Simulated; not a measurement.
**Single-point calculation, with input and output: Ta (part 2 of 2)**

Ta (slab, 24 atoms in the cell); DFT, PBE, plane waves, PAW, no spin polarisation; cutoff 420 eV, 2×10×1 k-mesh, Gaussian smearing of 0.1 eV. The structure derives from an entry of the Crystallography Open Database.

Geometry of the input (Å; fractional positions):
```
19.9127  0.0000  0.0000
0.0000  3.3188  0.0000
0.0000  0.0000  18.6376
Ta 0.0000  0.0000  0.0805
Ta 0.0833  0.5000  0.1695
Ta 0.1667  0.0000  0.0805
Ta 0.2500  0.5000  0.1695
Ta 0.3333  0.0000  0.0805
Ta 0.4167  0.5000  0.1695
Ta 0.5000  0.0000  0.0805
Ta 0.5833  0.5000  0.1695
Ta 0.6667  0.0000  0.0805
Ta 0.7500  0.5000  0.1695
Ta 0.8333  0.0000  0.0805
Ta 0.9167  0.5000  0.1695
Ta 0.0000  0.0000  0.2581
Ta 0.0833  0.5000  0.3384
Ta 0.1667  0.0000  0.2581
Ta 0.2500  0.5000  0.3384
Ta 0.3333  0.0000  0.2581
Ta 0.4167  0.5000  0.3384
Ta 0.5000  0.0000  0.2581
Ta 0.5833  0.5000  0.3384
Ta 0.6667  0.0000  0.2581
Ta 0.7500  0.5000  0.3384
Ta 0.8333  0.0000  0.2581
Ta 0.9167  0.5000  0.3384
```

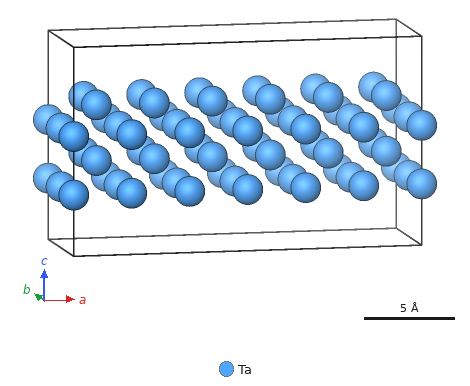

**Figure 1.** The structure as given in the input (spheres-only view of the 1 × 2 repeat of the cell, with the vacuum cut short, seen slightly off an axis). An atom can appear more than once, as a periodic image.

### Output, continued
```
  k-point 1: bands = ["-63.9645", "-63.9623", "-63.9623", "-63.9579", "-63.9579", "-63.9557", "-63.7618", "-63.7590", "-63.7590", "-63.7533", "-63.7533", "-63.7505", "-63.0952", "-63.0921", "-63.0921", "-63.0858", "-63.0858", "-63.0826", "-62.8274", "-62.8259", "-62.8259", "-62.8231", "-62.8231", "-62.8218", "-30.5838", "-30.5655", "-30.5542", "-30.5542", "-30.5337", "-30.5337", "-30.5293", "-30.5293", "-30.5271", "-30.4631", "-30.4395", "-30.4395", "-30.4276", "-30.4161", "-30.4161", "-30.4023",
      "-30.4023", "-30.3909", "-30.3804", "-30.3804", "-30.3801", "-30.3670", "-30.3670", "-30.3552", "-30.3351", "-30.3351", "-30.3210", "-30.2742", "-30.2742", "-30.2436", "-30.2197", "-30.2197", "-30.2088", "-30.1725", "-30.1725", "-30.1456", "-29.7666", "-29.7346", "-29.7346", "-29.7125", "-29.6987", "-29.6987", "-29.6961", "-29.6825", "-29.6825", "-29.6321", "-29.6321", "-29.6095", "-29.5927", "-29.5927", "-29.5778", "-29.5506", "-29.5506", "-29.5181", "-29.2880", "-29.2531",
      "-29.2531", "-29.2286", "-29.2123", "-29.2123", "-29.2017", "-29.1924", "-29.1924", "-29.1846", "-29.1846", "-29.1633", "-29.1633", "-29.1621", "-29.1456", "-29.1456", "-29.1443", "-29.1438", "-2.8615", "-2.3198", "-2.3198", "-0.9616", "-0.9616", "-0.9074", "-0.5108", "-0.5108", "0.1507", "0.1507", "0.1661", "0.1937", "0.6601", "0.9005", "0.9005", "0.9638", "1.0103", "1.0104", "1.0104", "1.0255", "1.0839", "1.2033", "1.2033", "1.3313",
      "1.3313", "1.3915", "1.3915", "1.9800", "2.1231", "2.1231", "2.1938", "2.1938", "2.6782", "2.7356", "2.8269", "2.8483", "2.8815", "2.8815", "3.0629", "3.0629", "3.4822", "3.4822", "3.5727", "3.5727", "3.6511", "3.6511", "3.6702", "3.6702", "3.7701", "3.7701", "3.7867", "3.7867", "3.9751", "4.1508", "4.2364", "4.2742", "4.3357", "4.3778", "4.4267", "4.4267", "4.5749", "4.5749", "4.5834", "4.6024",
      "4.6024", "4.6237", "4.6237", "4.6533", "4.7378", "4.7378", "4.7549", "4.8413", "4.8413", "4.9427", "4.9847", "4.9847", "5.0054", "5.1279", "5.1279", "5.1410", "5.1881", "5.4219", "5.4993", "5.6454", "5.6454", "5.7208", "5.7208", "6.1701", "6.1701", "6.2208", "6.2208", "6.3278"]
  k-point 2: bands = ["-63.9622", "-63.9602", "-63.9602", "-63.9561", "-63.9561", "-63.9540", "-63.7589", "-63.7563", "-63.7563", "-63.7513", "-63.7513", "-63.7487", "-63.0920", "-63.0892", "-63.0892", "-63.0836", "-63.0836", "-63.0808", "-62.8255", "-62.8250", "-62.8250", "-62.8240", "-62.8240", "-62.8235", "-30.5690", "-30.5450", "-30.5420", "-30.5420", "-30.5389", "-30.5354", "-30.5354", "-30.5141", "-30.5141", "-30.4567", "-30.4398", "-30.4368", "-30.4368", "-30.4324", "-30.4310", "-30.4310",
      "-30.4156", "-30.4156", "-30.4084", "-30.3963", "-30.3963", "-30.3918", "-30.3918", "-30.3791", "-30.3753", "-30.3753", "-30.3398", "-30.3002", "-30.2944", "-30.2944", "-30.2465", "-30.2465", "-30.2401", "-30.2401", "-30.2159", "-30.1843", "-29.7874", "-29.7674", "-29.7674", "-29.7278", "-29.7125", "-29.7125", "-29.6946", "-29.6935", "-29.6935", "-29.6578", "-29.6398", "-29.6398", "-29.5991", "-29.5991", "-29.5691", "-29.5540", "-29.5540", "-29.5213", "-29.2610", "-29.2579",
      "-29.2579", "-29.2374", "-29.2374", "-29.2046", "-29.1985", "-29.1963", "-29.1929", "-29.1929", "-29.1822", "-29.1822", "-29.1791", "-29.1739", "-29.1739", "-29.1677", "-29.1493", "-29.1493", "-2.2837", "-1.7749", "-1.7749", "-0.5463", "-0.5369", "-0.5369", "-0.0705", "-0.0705", "0.6204", "0.6434", "0.7536", "0.7536", "0.8848", "1.0024", "1.2806", "1.3228", "1.4073", "1.4073", "1.4238", "1.4250", "1.4250", "1.4633", "1.4633", "1.6155",
      "1.6155", "1.8003", "1.8003", "2.0789", "2.0789", "2.2856", "2.2856", "2.4839", "2.4961", "2.5490", "2.6075", "2.6075", "2.6849", "2.7448", "2.7733", "2.7733", "2.9793", "2.9793", "3.2400", "3.2400", "3.3447", "3.3447", "3.3994", "3.3994", "3.5019", "3.5019", "3.5479", "3.5912", "3.5912", "3.7160", "3.9401", "3.9832", "4.0763", "4.2363", "4.3278", "4.3278", "4.3332", "4.3332", "4.4374", "4.5294",
      "4.5294", "4.6057", "4.6057", "4.6800", "4.7293", "4.7293", "4.7601", "4.7824", "4.7824", "4.8543", "4.8543", "4.9412", "4.9412", "5.0981", "5.1861", "5.2317", "5.2582", "5.3121", "5.3137", "5.3137", "5.5148", "5.7627", "5.7627", "6.1285", "6.1285", "6.2555", "6.2555", "6.3741"]
  k-point 11: bands = ["-63.9559", "-63.9559", "-63.9530", "-63.9530", "-63.9501", "-63.9501", "-63.7507", "-63.7507", "-63.7476", "-63.7476", "-63.7446", "-63.7446", "-63.0828", "-63.0828", "-63.0797", "-63.0797", "-63.0765", "-63.0765", "-62.8276", "-62.8276", "-62.8243", "-62.8243", "-62.8211", "-62.8211", "-30.5836", "-30.5836", "-30.5713", "-30.5713", "-30.5685", "-30.5685", "-30.5669", "-30.5669", "-30.5616", "-30.5616", "-30.5371", "-30.5371", "-30.4632", "-30.4632", "-30.4552", "-30.4552",
      "-30.4521", "-30.4521", "-30.4519", "-30.4519", "-30.4495", "-30.4495", "-30.4398", "-30.4398", "-30.4279", "-30.4279", "-30.4107", "-30.4107", "-30.3167", "-30.3167", "-30.3162", "-30.3162", "-30.2527", "-30.2527", "-30.1363", "-30.1363", "-29.7943", "-29.7943", "-29.7687", "-29.7687", "-29.7650", "-29.7650", "-29.7571", "-29.7571", "-29.7409", "-29.7409", "-29.6910", "-29.6910", "-29.5800", "-29.5800", "-29.5288", "-29.5288", "-29.5166", "-29.5166", "-29.3683", "-29.3683",
      "-29.2933", "-29.2933", "-29.2639", "-29.2639", "-29.2193", "-29.2193", "-29.2015", "-29.2015", "-29.1919", "-29.1919", "-29.1905", "-29.1905", "-29.1845", "-29.1845", "-29.1578", "-29.1578", "0.1043", "0.1043", "0.1402", "0.1402", "0.5220", "0.5220", "0.5540", "0.5540", "0.7281", "0.7281", "0.7883", "0.7883", "0.9704", "0.9704", "0.9830", "0.9830", "1.4638", "1.4638", "1.5736", "1.5736", "2.2036", "2.2036", "2.2168", "2.2168",
      "2.4066", "2.4066", "2.4203", "2.4203", "2.4860", "2.4860", "2.6319", "2.6319", "2.6983", "2.6983", "2.7148", "2.7148", "2.7826", "2.7826", "2.8591", "2.8591", "2.8651", "2.8651", "2.8852", "2.8852", "2.8871", "2.8871", "2.9071", "2.9071", "3.5567", "3.5567", "3.5685", "3.5685", "3.6671", "3.6671", "3.9628", "3.9628", "4.2429", "4.2429", "4.3146", "4.3146", "4.6098", "4.6098", "4.6593", "4.6593",
      "4.7002", "4.7002", "4.7527", "4.7527", "5.0597", "5.0597", "5.4255", "5.4255", "5.4364", "5.4364", "5.5157", "5.5157", "5.7304", "5.7304", "5.7376", "5.7376", "6.3474", "6.3474", "6.3608", "6.3608", "6.4052", "6.4052", "6.5046", "6.5046", "6.5192", "6.5192", "6.6456", "6.6456"]
```

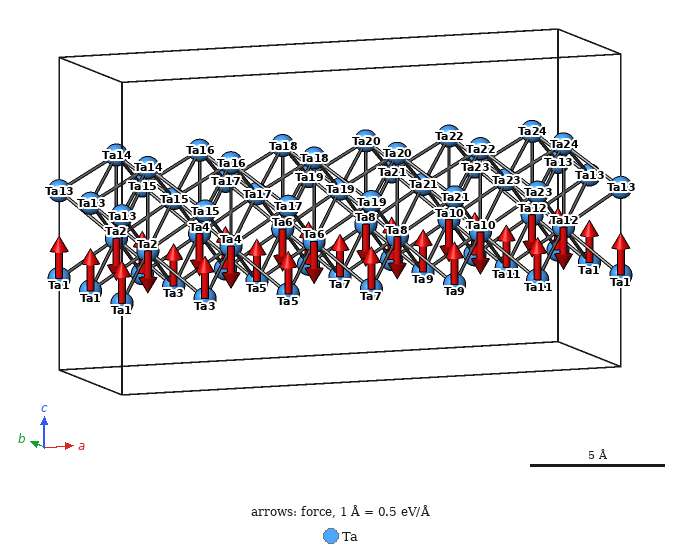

**Figure 2.** Forces on the atoms as red arrows (ball-and-stick view of the 1 × 2 repeat of the cell, with the vacuum cut short, seen slightly off an axis; atoms are numbered from 1 in the order of the input); the smallest are left out. The largest act on Ta1, Ta2, Ta3, Ta4, Ta5, Ta6 and 6 more (0.81 eV/Å). The geometry is not a stationary point of this energy.

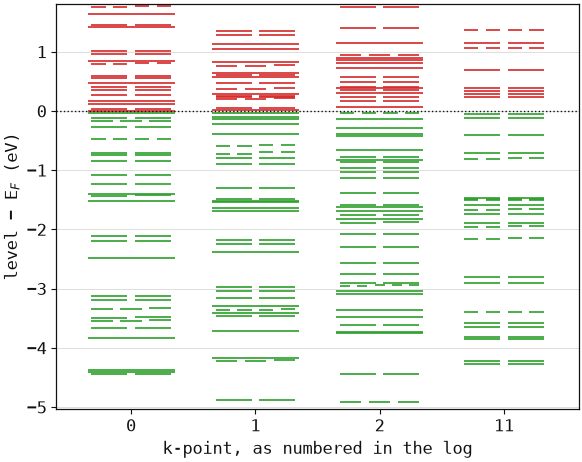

**Figure 3.** Kohn–Sham levels near the Fermi level (dotted) at the few k-points that the log prints; levels within 0.02 eV of each other stand side by side. The system is metallic on the full mesh.

### Results in brief

```json
{"quantity": "outcome", "value": "converged"}
{"quantity": "electrons treated", "value": "312"}
{"quantity": "free energy", "value": "−238351.0722 eV"}
{"quantity": "Fermi energy", "value": "4.370 eV"}
{"quantity": "gap on the k-point mesh", "value": "none (metallic)"}
{"quantity": "largest force (length of the vector)", "value": "0.814 eV/Å"}
{"quantity": "wall time", "value": "51 s (CPU time 3.3 min)"}
{"quantity": "peak memory", "value": "4.6 GiB"}
```

### Remarks

Settings noted for this run: accuracy set to medium; basis.ecutwfc removed. Spin–orbit coupling is left out, which matters for Ta.
